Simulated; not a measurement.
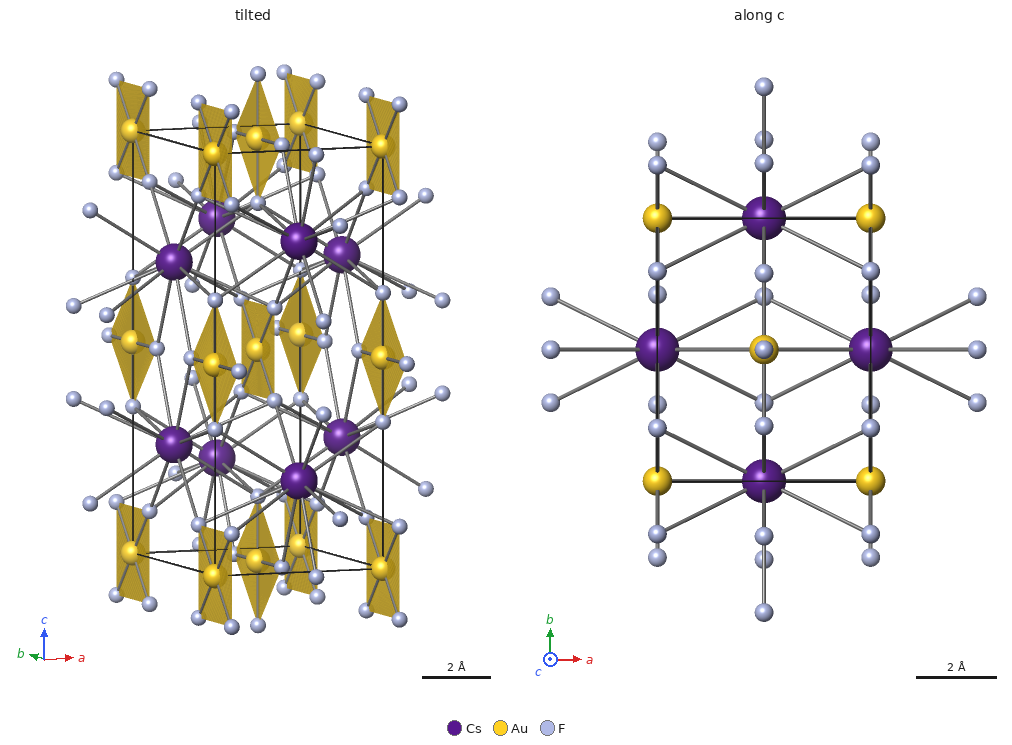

The figure gives a polyhedral picture of the atoms, viewed slightly off an axis and along the c axis. One conventional unit cell is framed, with atoms on its boundary repeated. Some neighbours outside the box are added.

CsAuF₄, space group Immm (No. 71), a = 5.385 Å, b = 6.638 Å, c = 12.673 Å, α = 90.00°, β = 90.00°, γ = 90.00°. The initial geometry was a structure listed in the Materials Project. Earlier steps of the study may have refined or changed the cell and positions. A calculation with the program used it as input.

This one geometry was computed with an electronic-structure code (DFT, plane waves, PAW) at five levels of theory: HSE06, r2SCAN, PBE, PBE0 and PBE with spin-orbit coupling. It was relaxed beforehand with r2SCAN.

**Which level gives the highest pressure at this volume, and what does that say about its equilibrium volume?**

Highest: PBE (3.1 GPa) and PBE with spin-orbit coupling (3.2 GPa), which points to the largest equilibrium volume. Lowest, with the smallest volume: HSE06 (0.1 GPa), r2SCAN (0.0 GPa) and PBE0 (0.1 GPa). Levels within 0.5 GPa of each other can't be told apart.

**How does the band gap change with the level of theory?**

PBE with spin-orbit coupling: a gap of 2.38 eV, indirect; PBE: a gap of 2.51 eV, indirect; r2SCAN: a gap of 2.93 eV, indirect; HSE06: a gap of 4.55 eV, indirect; PBE0: a gap of 5.34 eV, indirect.

**Collect the results in a table.**

| level | cutoff (eV) | k-mesh of the run's cell | gap (eV) | pressure (GPa) |
| --- | --- | --- | --- | --- |
| HSE06 | 420 | 4×4×4 | 4.55 | 0.1 |
| r2SCAN | 500 | 6×6×6 | 2.93 | 0.0 |
| PBE | 420 | 6×6×6 | 2.51 | 3.1 |
| PBE0 | 420 | 4×4×4 | 5.34 | 0.1 |
| PBE with spin-orbit coupling | 420 | 6×6×6 | 2.38 | 3.2 |

Gaps are taken on the k-mesh or band path of each run.

Timing: 5 timed runs behind this (inputs of 12 atoms) took 6.6 s to 2.8 min of wall time each (median 42 s), on one NVIDIA H100 GPU, with 2 threads of AMD EPYC 7R13 (Zen 3). Of these: PBE band structure, 6.6 s; r2SCAN single point, 6.8 s; HSE06 single point, 2 min; PBE0 single point, 2.8 min. The times give a sense of scale, and aren't a controlled comparison. The hosts were shared with other jobs. The program was a development build.
